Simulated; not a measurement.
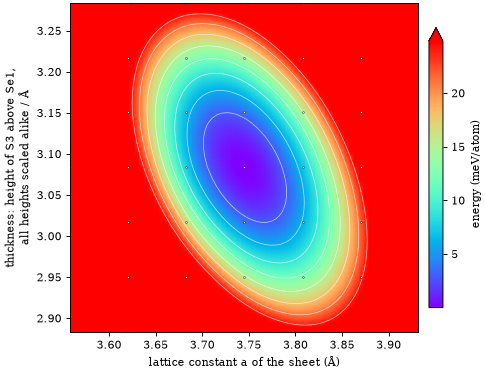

A two-dimensional sheet of SnSeS (3 atoms in the cell). The lattice constant and the thickness of a sheet are varied, nothing relaxed. Coordinates scanned: (1) lattice constant a of the sheet (both vectors scaled alike); (2) thickness: height of S3 above Se1, all heights scaled alike. Grid: 7 × 7 points. Points are written as (first, second). All energies are given in meV/atom relative to the lowest grid point. Computed with an electronic-structure code, DFT PBE+D3(BJ), scalar-relativistic, plane waves, PAW. Settings: cutoff 420 eV, k-mesh 9×9×1, gaussian smearing 0.02 eV, no spin polarisation.

In the figure: a smooth colour map with a few white contour lines, dots at the grid points, one colour for all values above the top of the scale. Between grid points the surface is interpolated.

**Where is the minimum, and how stiff is the well along each coordinate?**

The interpolated minimum is at the first coordinate ≈ 3.745 Å, the second coordinate ≈ 3.084 Å. The curvatures there are about 11 eV/Å² and 5.1 eV/Å², with a cross term of about 3.4 eV/Å² (per cell of 3 atoms). Round the minimum the valley is somewhat tilted: raising the first coordinate shifts the best value of the second coordinate downwards (coupling k₁₂/√(k₁₁k₂₂) about 0.4).

The run behind this (3 atoms in its input) took 9.4 min of wall time on one thread of Arm Neoverse V2. Launch command: `dft run input.yaml --threads 1 --pin off --max-ram 3072MiB --backend cpu --events-out ev --progress --plain --runs-dir out`. The host was shared, and the program was a development build.
